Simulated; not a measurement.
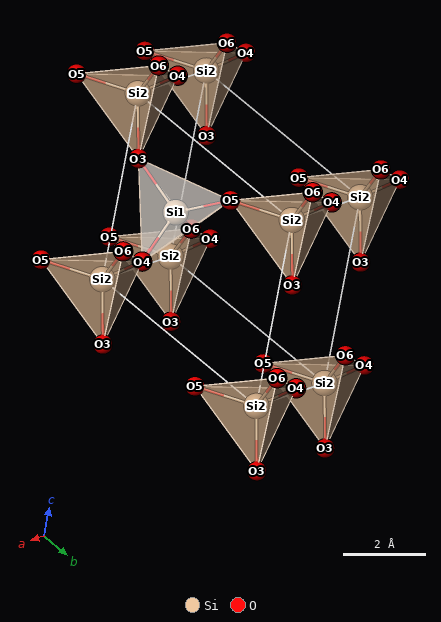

The input geometry of run A (polyhedral view of the cell of the calculation, seen slightly off an axis; polyhedra are completed across the faces of the cell; atoms are numbered from 1 in the order of the input).

**SiO2: a changed input and its effect**

System: SiO2 (I-42d, 6 atoms in the cell).
Method of run A: Kohn-Sham DFT of a periodic cell, PBE, built-in PAW, no spin polarisation.

The structure derives from a Materials Project entry. Text and figures count atoms from 1; the logs count them from 0 in places.

## Input file, run A
```yaml
crystal:
  lattice:
    - [-2.4772904627, 2.4772904627, 3.6556712422]
    - [2.4772904627, -2.4772904627, 3.6556712422]
    - [2.4772904627, 2.4772904627, -3.6556712422]
  atoms:
    - { symbol: Si, position: [0.75, 0.25, 0.5] }
    - { symbol: Si, position: [0.0, 0.0, 0.0] }
    - { symbol: O, position: [0.875, 0.02821387, 0.65321387] }
    - { symbol: O, position: [0.77821387, 0.125, 0.15321387] }
    - { symbol: O, position: [0.97178613, 0.625, 0.84678613] }
    - { symbol: O, position: [0.375, 0.22178613, 0.34678613] }
hamiltonian:
  xc: pbe
  pseudopotentials: { kind: paw }
kpoints:
  mp_grid: { grid: [8, 8, 8] }
scf:
  occupations: { method: fermi_dirac, width: 0.05 }
basis:
  ecutwfc: "600 eV"
output:
  forces: true
  stress: true
  eigenvalues: true
```

Command:
```bash
dft run input.yaml --threads 2 --pin off --max-ram 5632MiB --backend cpu --events-out ev --progress --plain --runs-dir out
```

Hardware: 2 threads of Arm Neoverse V2, 24 GiB of memory available, shared host.

## Output, shortened to warnings, some set-up lines, iterations and results (run A)
```
Basis set: ecut = 600 eV, 2991 PW (Γ), exchange–correlation on 90×90×90 points (8 copies of the dense FFT grid, shifted against one another)
Symmetry: 8 space group operations
k-points: 59 of 512 (time reversal used)
Initial density: superposition of atomic densities (neutral atoms: chi_scale 0, normalization atom), corrected by the library's trained network
[...]
SCF iter   1: F=—  HF=-3548.195126 eV  |F-HF|=—  |Δ(HF+E_count)|=         —  Δρ=1.17e-3  dr2=2.35e-4  ethr=1.77e-3  ⟨swp⟩=6.9  Hψ=7816  notcnv=0  defer=3
SCF iter   2: F=—  HF=-3548.197244 eV  |F-HF|=—  |Δ(HF+E_count)|=   2.12e-3  Δρ=6.30e-4  dr2=9.63e-5  ethr=7.34e-7  ⟨swp⟩=2.9  Hψ=3122  notcnv=0  defer=20
SCF iter   3: F=—  HF=-3548.197570 eV  |F-HF|=—  |Δ(HF+E_count)|=   3.27e-4  Δρ=2.42e-4  dr2=1.54e-5  ethr=3.01e-7  ⟨swp⟩=2.0  Hψ=1927  notcnv=0
SCF iter   4: F=—  HF=-3548.197615 eV  |F-HF|=—  |Δ(HF+E_count)|=   4.44e-5  Δρ=6.17e-5  dr2=1.91e-6  ethr=4.80e-8  ⟨swp⟩=2.0  Hψ=2146  notcnv=0
SCF iter   5: F=—  HF=-3548.197614 eV  |F-HF|=—  |Δ(HF+E_count)|=   6.20e-7  Δρ=2.43e-5  dr2=2.29e-7  ethr=5.97e-9  ⟨swp⟩=2.0  Hψ=1898  notcnv=0
SCF iter   6: F=-3548.197614 eV  HF=-3548.197614 eV  |F-HF|=8.35e-10  |Δ(HF+E_count)|=   4.30e-8  Δρ=2.14e-6  dr2=1.84e-9  ethr=3.13e-10  ⟨swp⟩=8.3  Hψ=5898  notcnv=0
SCF 1 converged in 6 iterations: F = -3548.197614 eV  dr2 = 1.84e-9
SCF converged after 6 iterations
Free energy (F): -3548.197614 eV
Harris-Foulkes:  -3548.197614 eV  (|F-HF|=8.35e-10)
Internal energy: -3548.197614 eV  (E = F + TS)
E sigma→0 (E₀):  -3548.197614 eV
Fermi energy:    3.838045 eV
--- Per-component energies (eV) ---
  E_band       = -188.679719
  E_kinetic    = 805.598145
  E_local      = -2347.365411  (includes V_loc(G=0)·N_el)
  E_nonlocal   = 241.194325
  E_hartree    = 869.874280
  E_xc         = -408.601548
  E_vxc        = -474.247823  (∫ρ·V_xc dr)
  E_paw        = -1662.892886  (= ΣΔE_a)
  E_vpaw       = -153.609791  (= ΣTr[D̂ρ^β])
  E_aug_tail   = 0.002567  (compensation charges beyond the density's cutoff)
  E_ewald      = -1046.007085
  E_smearing   = -0.000000  (= −TS)
  E_closure    = -0.000000  (closes the sum)
  Σ components = -3548.197614   (vs F -3548.197614, Δ=0.00e0)
--- Forces (eV/Å), atoms counted from 1 ---
  atom   1  Si     0.00000000     0.00000000     0.00000000
  atom   2  Si     0.00000000    -0.00000000    -0.00000000
  atom   3  O     -0.27079769    -0.00000000    -0.00000000
  atom   4  O     -0.00000000    -0.27079769     0.00000000
  atom   5  O     -0.00000000     0.27079769    -0.00000000
  atom   6  O      0.27079769     0.00000000     0.00000000
  max |Σ_I F_I| component: 3.47e-18 eV/Å
--- Stress (GPa, compression-positive) ---
        4.488320       0.000000       0.000000
        0.000000       4.488320       0.000000
        0.000000       0.000000       4.356284
  P = ⅓ Tr σ = 4.4443 GPa (44.443 kbar)
```

For run B the input was changed thus:
```diff
-  mp_grid: { grid: [8, 8, 8] }
+  mp_grid: { grid: [13, 13, 13] }
-basis:
-  ecutwfc: "600 eV"
```

How does run B compare with run A?

The free energy of run B is 3.9 meV per atom higher, the joint effect of these numerical settings. The number of SCF iterations is the same. The irreducible k-points go from 59 to 196. The plane waves at Γ go from 2991 to 1769. On the same kind of shared host run B took about 2.4 times as long.

## Output, shortened to warnings, some set-up lines, iterations and results (run B)
```
Basis set: ecut = 420 eV, 1769 PW (Γ), exchange–correlation on 72×72×72 points (8 copies of the dense FFT grid, shifted against one another)
Symmetry: 8 space group operations
k-points: 196 of 2197 (time reversal used)
Initial density: superposition of atomic densities (neutral atoms: chi_scale 0, normalization atom), corrected by the library's trained network
[...]
SCF iter   1: F=—  HF=-3548.171485 eV  |F-HF|=—  |Δ(HF+E_count)|=         —  Δρ=9.12e-4  dr2=1.76e-4  ethr=1.77e-3  ⟨swp⟩=6.9  Hψ=25937  notcnv=0  defer=13
SCF iter   2: F=—  HF=-3548.173943 eV  |F-HF|=—  |Δ(HF+E_count)|=   2.46e-3  Δρ=5.05e-4  dr2=6.93e-5  ethr=5.50e-7  ⟨swp⟩=3.0  Hψ=10477  notcnv=0  defer=73
SCF iter   3: F=—  HF=-3548.174432 eV  |F-HF|=—  |Δ(HF+E_count)|=   4.89e-4  Δρ=1.77e-4  dr2=1.40e-5  ethr=2.17e-7  ⟨swp⟩=2.0  Hψ=7122  notcnv=0  defer=2
SCF iter   4: F=—  HF=-3548.174465 eV  |F-HF|=—  |Δ(HF+E_count)|=   3.36e-5  Δρ=6.61e-5  dr2=2.33e-6  ethr=4.38e-8  ⟨swp⟩=2.0  Hψ=7122  notcnv=0  defer=2
SCF iter   5: F=—  HF=-3548.174465 eV  |F-HF|=—  |Δ(HF+E_count)|=   5.83e-7  Δρ=2.70e-5  dr2=2.90e-7  ethr=7.28e-9  ⟨swp⟩=2.0  Hψ=6338  notcnv=0  defer=2
SCF iter   6: F=-3548.174465 eV  HF=-3548.174465 eV  |F-HF|=1.39e-9  |Δ(HF+E_count)|=   2.04e-9  Δρ=2.98e-6  dr2=2.91e-9  ethr=3.13e-10  ⟨swp⟩=8.4  Hψ=19623  notcnv=0
SCF 1 converged in 6 iterations: F = -3548.174465 eV  dr2 = 2.91e-9
SCF converged after 6 iterations
Free energy (F): -3548.174465 eV
Harris-Foulkes:  -3548.174465 eV  (|F-HF|=1.39e-9)
Internal energy: -3548.174465 eV  (E = F + TS)
E sigma→0 (E₀):  -3548.174465 eV
Fermi energy:    3.849755 eV
--- Per-component energies (eV) ---
  E_band       = -188.698870
  E_kinetic    = 806.095688
  E_local      = -2347.399802  (includes V_loc(G=0)·N_el)
  E_nonlocal   = 240.758231
  E_hartree    = 869.871209
  E_xc         = -408.731885
  E_vxc        = -474.414939  (∫ρ·V_xc dr)
  E_paw        = -1662.771305  (= ΣΔE_a)
  E_vpaw       = -153.490647  (= ΣTr[D̂ρ^β])
  E_aug_tail   = 0.010485  (compensation charges beyond the density's cutoff)
  E_ewald      = -1046.007085
  E_smearing   = -0.000000  (= −TS)
  E_closure    = -0.000000  (closes the sum)
  Σ components = -3548.174465   (vs F -3548.174465, Δ=0.00e0)
--- Forces (eV/Å), atoms counted from 1 ---
  atom   1  Si    -0.00000000     0.00000000     0.00000000
  atom   2  Si     0.00000000    -0.00000000     0.00000000
  atom   3  O     -0.27065925     0.00000000     0.00000000
  atom   4  O     -0.00000000    -0.27065925     0.00000000
  atom   5  O     -0.00000000     0.27065925    -0.00000000
  atom   6  O      0.27065925    -0.00000000    -0.00000000
  max |Σ_I F_I| component: 5.55e-17 eV/Å
--- Stress (GPa, compression-positive) ---
        4.484717       0.000000       0.000000
        0.000000       4.484717       0.000000
        0.000000       0.000000       4.350231
  P = ⅓ Tr σ = 4.4399 GPa (44.399 kbar)
```

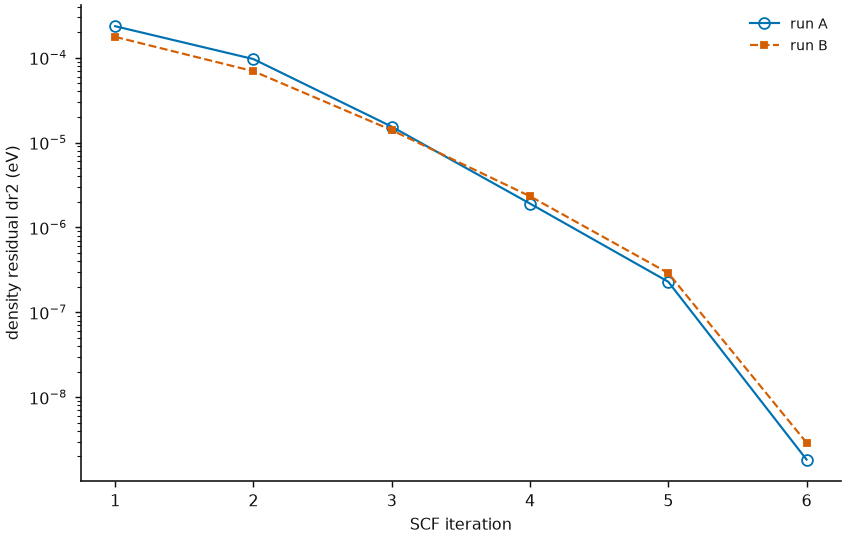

Convergence of the two runs: density residual dr2 against the SCF iteration. Run A takes 6 iterations in all, and run B takes 6.

## The two runs side by side

| quantity | run A | run B |
| --- | --- | --- |
| outcome | converged | converged |
| free energy per atom (eV) | −591.3663 | −591.3624 |
| gap on the mesh (eV) | 5.93 | 5.92 |
| pressure (GPa) | 4.44 | 4.44 |
| largest force (eV/Å) | 0.271 | 0.271 |
| SCF iterations | 6 | 6 |
| irreducible k-points | 59 | 196 |
| plane waves at Γ | 2991 | 1769 |
| wall time (shared host) | 6.4 s | 16 s |
